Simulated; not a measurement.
# Calculations on SrCd

## 1. Relaxation

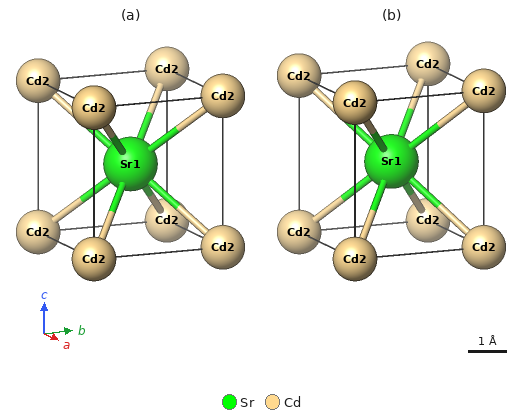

The structure of solid SrCd (set up in P4/mmm) before (left) and after (right) a relaxation, at one scale.

The picture is a ball-and-stick view of the cell of the calculation, seen slightly off an axis.

Case: biaxial strain in the a-b plane of -6.0 %; c and atoms relaxed.

Computed with DFT PBEsol, scalar-relativistic, plane waves, PAW. Set-up: plane-wave cutoff 420 eV; k-point mesh 14 × 14 × 14; occupations gaussian; smearing width 0.1 eV; no spin polarisation; cell relaxed at fixed a, b, gamma; force threshold 0.008 eV/Å; at most 40 steps.

### Summarise the run.

Over 3 accepted moves (4 points after the start) the energy falls by 9.0 meV per cell of the calculation. All forces vanish by symmetry, so only the cell relaxes. The pressure goes from 2.87 to 1.60 GPa. The SCF was repeated once at an unchanged geometry on a basis and grid sized afresh for the cell, which shifted the energy by 0.2 meV per cell of the calculation at most. No atom moves by more than 0.005 Å relative to the cell. The volume changes by +3.3 %, with a = b unchanged at 3.741 Å, c 4.123 → 4.261 Å (+3.3 %). Among the contacts that change: Sr1–Cd2 3.354 → 3.396 Å. The space group stays P4/mmm (No. 123).

## 2. Relaxation

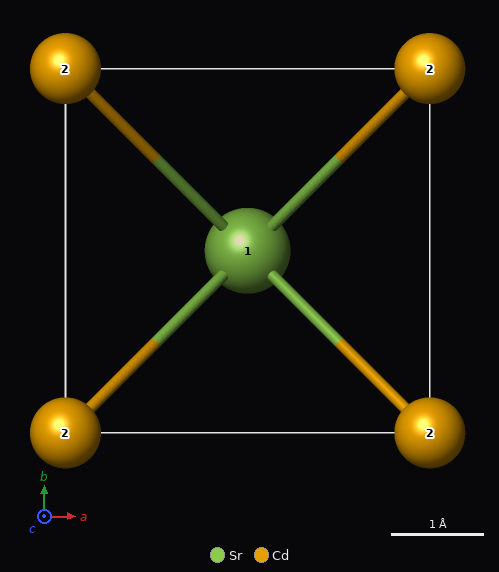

Starting structure of a crystal of SrCd (set up in Pm-3m). Style: ball-and-stick. Shown: the cell of the calculation, along the c axis.

Method: DFT r2SCAN, scalar-relativistic, plane waves, PAW.

The input:
```yaml
crystal:
  lattice:
    - [4.003, 0.0, 0.0]
    - [0.0, 4.003, 0.0]
    - [0.0, 0.0, 4.003]
  atoms:
    - { symbol: Sr, position: [0.5, 0.5, 0.5] }
    - { symbol: Cd, position: [0.0, 0.0, 0.0] }
basis:
  ecutwfc: 500
kpoints:
  mp_grid: { grid: [10, 10, 10] }
hamiltonian:
  xc: r2scan
scf:
  occupations: { method: gaussian, width: 0.1 }
output:
  forces: true
  stress: true
  eigenvalues: true
  write_density: true
  write_potential: true
  elf: true
  volumetric_format: npy
relax:
  adjacent_minimum: "off"
  f_tol: 0.005
  max_steps: 80
  cell: { stress_tol: 0.05 }
```

Run as
```bash
dft run input.yaml --threads 1 --pin off --max-ram 2560MiB --backend cpu --events-out ev --progress --plain --runs-dir out
```

Predict the outcome.

The atoms keep their places relative to the cell (all moves are under 0.005 Å). Cell: a = b = c 4.003 → 4.044 Å (+1.0 %). Volume +3.1 %. Some distances before and after: Sr1–Cd2 3.467 → 3.502 Å. The space group stays Pm-3m (No. 221). Over 2 accepted moves (3 points after the start) the energy falls by 2.8 meV per atom. All forces vanish by symmetry, so only the cell relaxes. The pressure goes from 0.89 to 0.02 GPa. At 1 point the geometry stayed and the basis and grid were re-selected for the new cell (energy shift of 0.3 meV per atom at most each time).

Step by step:

| step | E − E(0), meV/atom | pressure, GPa | volume, Å³/atom | note |
| --- | --- | --- | --- | --- |
| 0 | 0.00 | 0.89 | 32.072 |  |
| 1 | -2.32 | 0.25 | 32.784 |  |
| 2 | -2.47 | 0.01 | 33.070 |  |
| 3 | -2.76 | 0.02 | 33.070 | same geometry, new basis |

The end point in the same view:

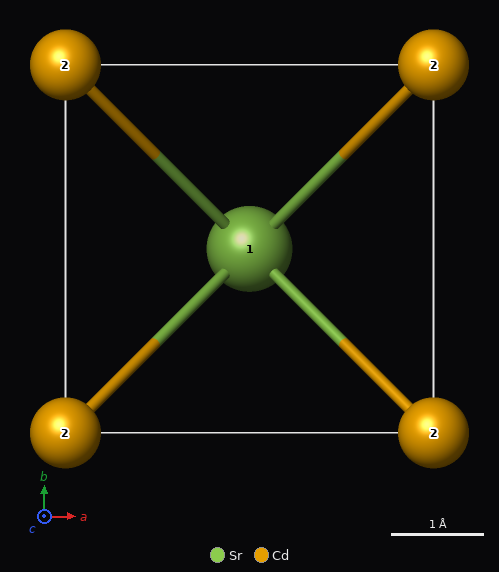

## 3. A change

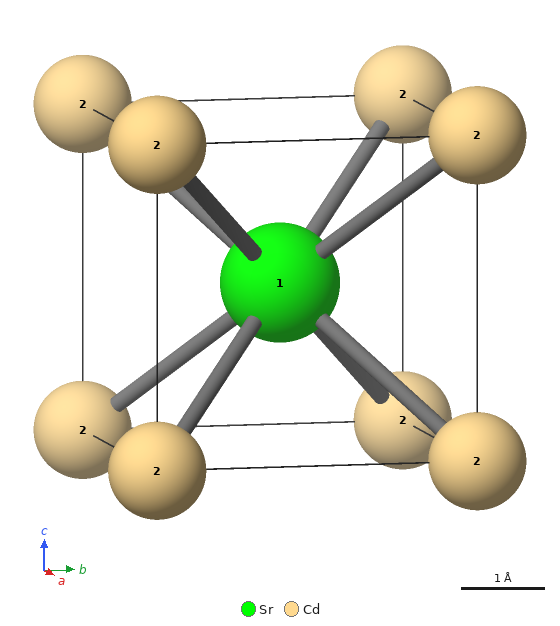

Reference structure: solid SrCd (set up in Pm-3m). Style: ball-and-stick. Shown: the cell of the calculation, slightly off an axis.

These are results of DFT PBEsol, scalar-relativistic, plane waves, PAW, not measurements. Settings: plane-wave cutoff 420 eV; k-point mesh 14 × 14 × 14; occupations gaussian; smearing width 0.1 eV; no spin polarisation.

Now this is done to it. Biaxial strain in the a–b plane, −4.0 %, is applied. The c axis and the atoms are relaxed.

The input:
```yaml
crystal:
  lattice:
    - [3.8206060255, 0.0, 0.0]
    - [0.0, 3.8206060255, 0.0]
    - [0.0, 0.0, 4.0753130939]
  atoms:
    - { symbol: Sr, position: [0.5, 0.5, 0.5] }
    - { symbol: Cd, position: [0.0, 0.0, 0.0] }
basis:
  ecutwfc: 420
kpoints:
  mp_grid: { grid: [14, 14, 14] }
hamiltonian:
  xc: pbesol
scf:
  occupations: { method: gaussian, width: 0.1 }
output:
  forces: true
  stress: true
  eigenvalues: true
relax:
  adjacent_minimum: "off"
  f_tol: 0.008
  max_steps: 40
  cell: { stress_tol: 0.015, fix: [a, b, gamma] }
```

Run as
```bash
dft run input.yaml --threads 1 --pin off --max-ram 2560MiB --backend cpu --events-out ev --progress --plain --runs-dir out
```

> Predict the response.

Cell: a = b 3.980 → 3.821 Å (−4.0 %), c 3.980 → 4.141 Å (+4.0 %). Volume −4.1 %. No atom moves by more than 0.005 Å relative to the cell. Some distances before and after: Sr–Sr 3.980 → 3.821 to 4.141 Å, Cd–Sr 3.447 → 3.404 Å. The space group (tolerance 0.01 Å) goes from Pm-3m (No. 221) to P4/mmm (No. 123). It costs 15.2 meV per atom. Pressure: 0.0 GPa before, 1.2 GPa after. The principal stresses (compression positive) are 0.0 GPa along c and 1.8 GPa across it.

Drawn alike, the variant:

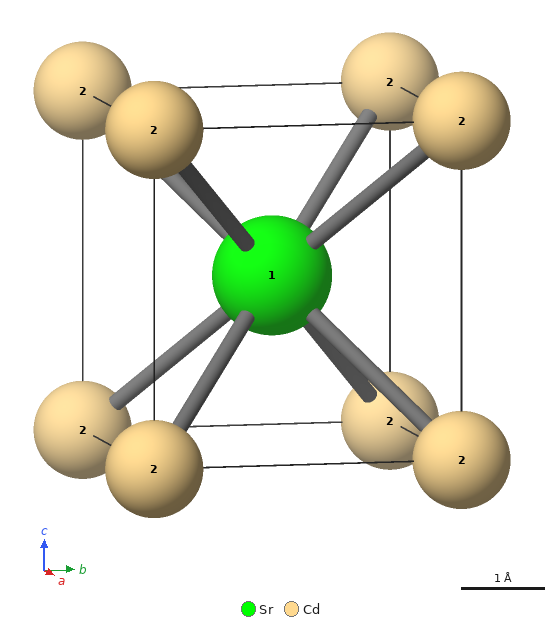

## 4. A change

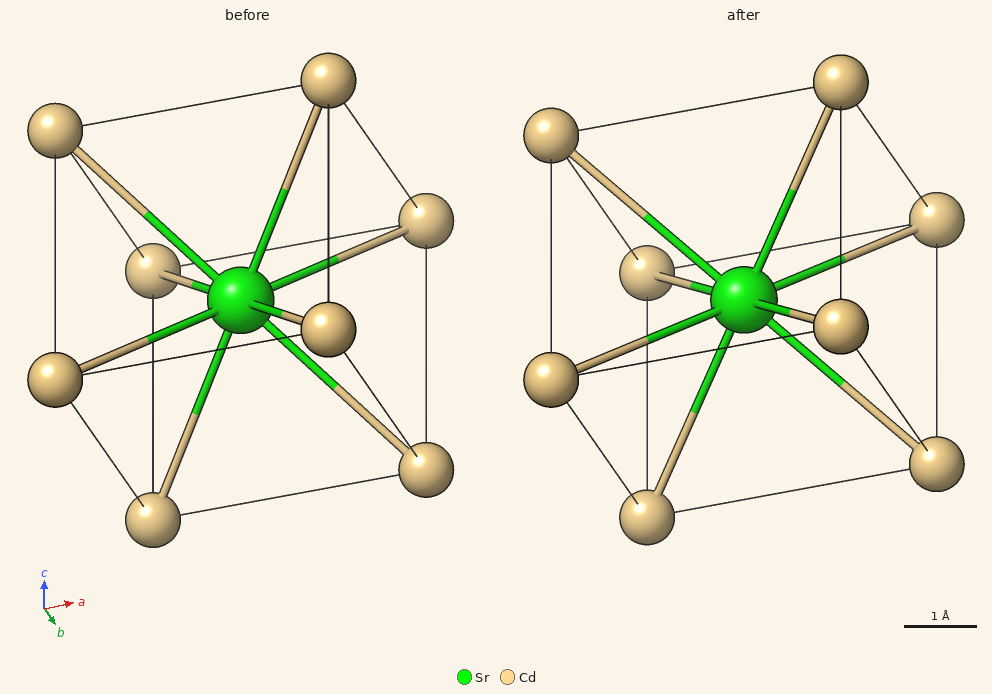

Left: solid SrCd (set up in Pm-3m). Right: the same structure after one change, at the same scale. A ball-and-stick model of the cell of the calculation, seen from a free direction.

Level of theory: DFT r2SCAN, scalar-relativistic, plane waves, PAW. Settings: plane-wave cutoff 500 eV; k-point mesh 14 × 14 × 14; occupations gaussian; smearing width 0.1 eV; no spin polarisation.

What was changed?

Answer. Uniaxial strain along a, +6.0 %, is applied. The b and c axes and the atoms are relaxed.

How do the computed properties respond?

Answer. The energy rises by 11.4 meV per atom. Pressure: −0.1 GPa before, −0.6 GPa after. The principal stresses (compression positive) are −1.8 GPa along a and none across it. The drawn cell changes as follows: a 4.044 → 4.287 Å (+6.0 %), b = c 4.044 → 3.967 Å (−1.9 %); the volume changes by +2.0 %. The atoms keep their places relative to the cell (all moves are under 0.005 Å). Near-neighbour distances before and after: Sr–Sr 4.044 → 3.967 to 4.287 Å, Cd–Sr 3.502 → 3.530 Å. The space group (tolerance 0.01 Å) goes from Pm-3m (No. 221) to P4/mmm (No. 123).

Wall time of the runs with 2 atoms in the input, where recorded: PBEsol single point, 1.9 s; r2SCAN single point, 18 s; PBEsol cell relaxation (2 runs), 23 s each; r2SCAN cell relaxation (2 runs), 39 s to 1.9 min each. They ran on one thread of various AMD EPYC and Arm Neoverse processors. Each time covers all that its run computed. The hosts were shared, and the program was a development build.
